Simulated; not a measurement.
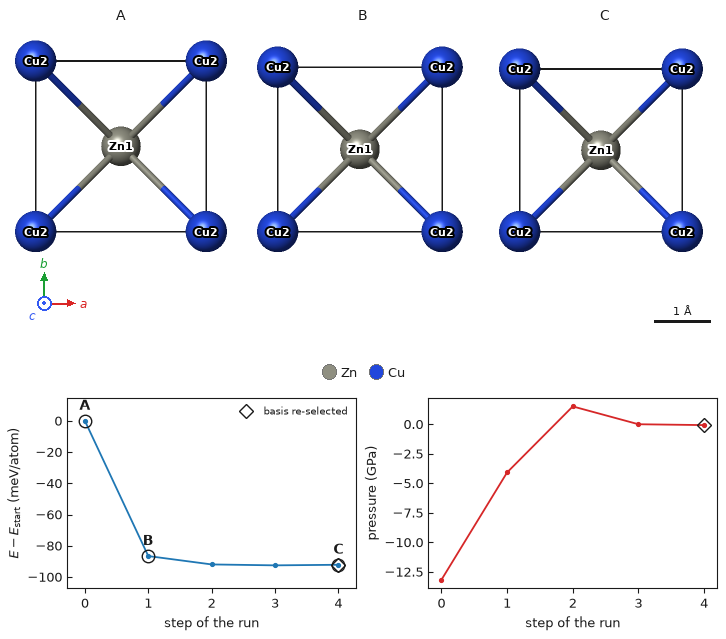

Frames of a relaxation of crystalline ZnCu (a generated structure, set up in Pm-3m) (coarse preliminary run), marked on the history of the run. Style: ball-and-stick. Shown: the cell of the calculation, along the c axis.

Case: Ag → Cu, Cd → Zn on all its sites, cell and atoms relaxed.

These are results of an electronic-structure code, DFT r2SCAN, scalar-relativistic, plane waves, PAW, not measurements. (plane-wave cutoff 500 eV; k-point mesh 6 × 6 × 6; occupations gaussian; smearing width 0.1 eV; no spin polarisation; cell and atoms relaxed; force threshold 0.05 eV/Å; at most 60 steps)

### Describe the path.

The atoms keep their places relative to the cell (all moves are under 0.005 Å). Cell: a = b = c 3.067 → 2.923 Å (−4.7 %). Volume −13.4 %. Some distances before and after: Zn1–Cu2 2.656 → 2.531 Å. The space group stays Pm-3m (No. 221). Over 3 accepted moves (4 points after the start) the energy falls by 92.2 meV per atom. All forces vanish by symmetry, so only the cell relaxes. The pressure goes from −13.17 to −0.07 GPa. At 1 point the geometry stayed and the basis and grid were re-selected for the new cell (energy shift of 0.4 meV per atom at most each time). Cost: 10 s on 1 thread of Arm Neoverse V2 (shared host), peak memory 0.36 GiB. Energy changes below include the shifts from bases selected anew. From step 0 to 1: volume −10.4 %, energy −86.6 meV per atom. From step 1 to 4: volume −3.4 %, energy −5.6 meV per atom.
